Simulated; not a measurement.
YbZn2P2

```xyz
5
Lattice="4.0448 0.0000 0.0000 -2.0224 3.5029 0.0000 0.0000 0.0000 6.6392" Properties=species:S:1:pos:R:3 pbc="T T T"
Yb    0.0000    0.0000    0.0000
Zn    0.0000    2.3353    4.2314
Zn    2.0224    1.1676    2.4078
P     0.0000    2.3353    1.7022
P     2.0224    1.1676    4.9370
```

Space group P-3m1; computed without spin polarisation; no Hubbard U on the f states and no spin–orbit coupling.

The calculation used DFT PBE, scalar-relativistic, plane waves, PAW.

The density is the valence pseudo-density of a PAW calculation; it isn't the true density close to the nuclei.

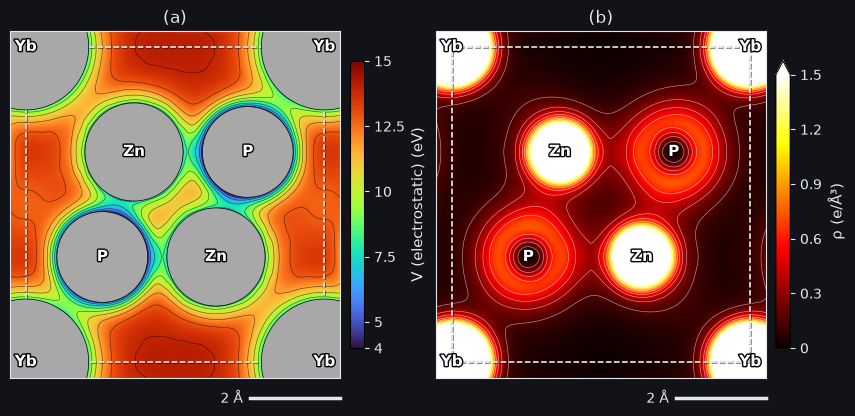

Figure 1. (a) electrostatic potential energy of an electron; (b) valence charge density (pseudo) on the (110) plane of the conventional cell. Grey discs cover the atomic cores in the potential map.

Q: Describe what can be read from this map.

A:
- The section cuts through Yb, Zn and P sites.
- Zn–P (2.44 Å): the density is about 0.42 e/Å³ at the midpoint.
- Yb–P (2.89 Å): the density is about 0.22 e/Å³ at the midpoint.
- Zn–P (2.53 Å): ρ is about 0.38 e/Å³ halfway, with its minimum of 0.32 e/Å³ about 1.1 Å from Zn.
- Between the atoms the lowest density in this plane is 0.02 e/Å³.
- Outside the cores the potential energy rises away from the atoms and is highest about 2.4 Å from the nearest atoms; its zero is arbitrary.

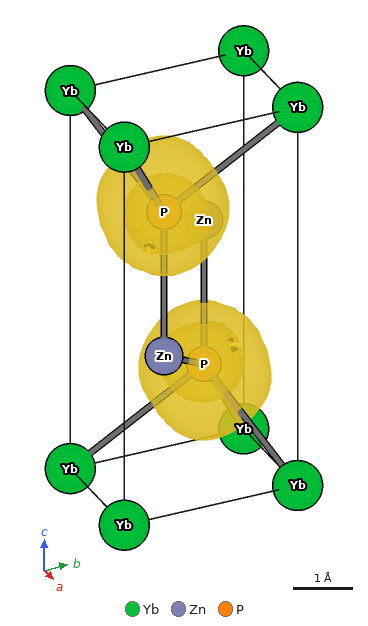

Figure 2. Isosurface of the electron localisation function at 0.75 (yellow), seen slightly off an axis. Core shells and regions of very low density are left out. Sticks mark near contacts.

Q: Identify the bonds, lone pairs and shells in this picture.

A: The ELF exceeds this value in two regions wrapped around P (the valence shell of each), counted in one cell of 5 atoms. Any copies at cell faces, edges or corners count once. Along the contacts the grid gives the following. Zn–P (2.44 Å): the ELF peaks at about 0.85 in the valence shell of P, 0.9 Å from its nucleus, and is about 0.55 at the midpoint. Yb–P (2.89 Å): the ELF peaks at about 0.85 in the valence shell of P, 0.9 Å from its nucleus, and drops to about 0.10 between the two atoms.

Q: Metal or insulator at this level of theory?

A: It is gapless in this calculation (a metal or semimetal).

Cost: the PBE cell relaxation behind this (5 atoms in its input) took 2.6 min (wall time) on one thread of Arm Neoverse V1, with a peak memory of 0.56 GiB. The command was `dft run input.yaml --threads 1 --pin off --max-ram 2560MiB --backend cpu --events-out ev --progress --plain --runs-dir out`. The host was shared with other jobs. The program was a development build.
